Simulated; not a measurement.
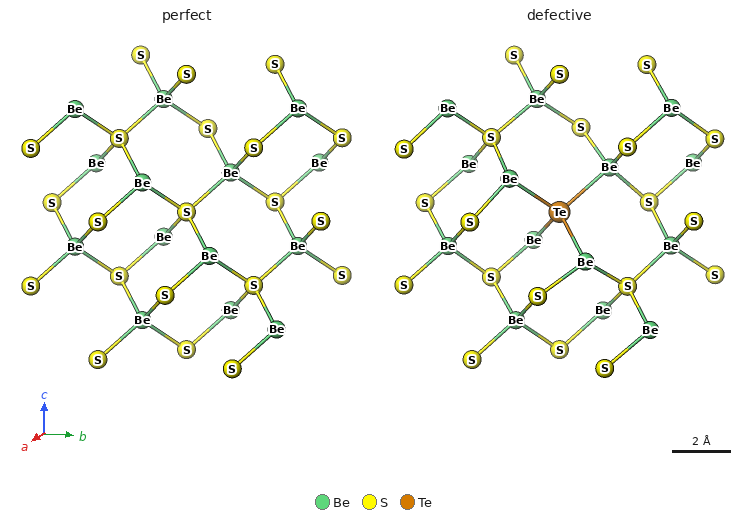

Left: perfect BeS. Right: the same region with one point defect, after relaxing the atoms in a supercell of 32 sites. The picture is a ball-and-stick view of the atoms within 6.0 Å of one point, in a slice 4.2 Å thick across the line of sight, seen slightly off an axis.

All numbers below come from an electronic-structure code, DFT PBE, scalar-relativistic, plane waves, PAW. Settings: plane-wave cutoff 420 eV; k-point mesh 2 × 2 × 2; occupations gaussian; smearing width 0.01 eV; mesh shifted by (0.5, 0.5, 0.5); collinear spin. The cell is small and the k-mesh coarse, so the numbers are rough. A uniform background neutralises the charged cell. The axes drawn are those of the host's conventional cell.

Q: Which defect is it?

A: A sulfur atom is replaced by tellurium.

The charge state of the cell is +1.

Q: How does the lattice respond?

A: In the host the S atom has 4 Be at 2.11 Å; the Te atom ends with 4 Be at 2.38 Å. Of the host's atoms, a beryllium atom moves furthest from its site, by 0.27 Å.

Wall times with 32 atoms in the input, where recorded: PBE single point, 4.5 s on 4 threads of Arm Neoverse V1; PBE relaxation, 36 s on 4 threads (processor not recorded). The times give a sense of scale, and aren't a controlled comparison. Some machines were shared with other jobs. The program was a development build.
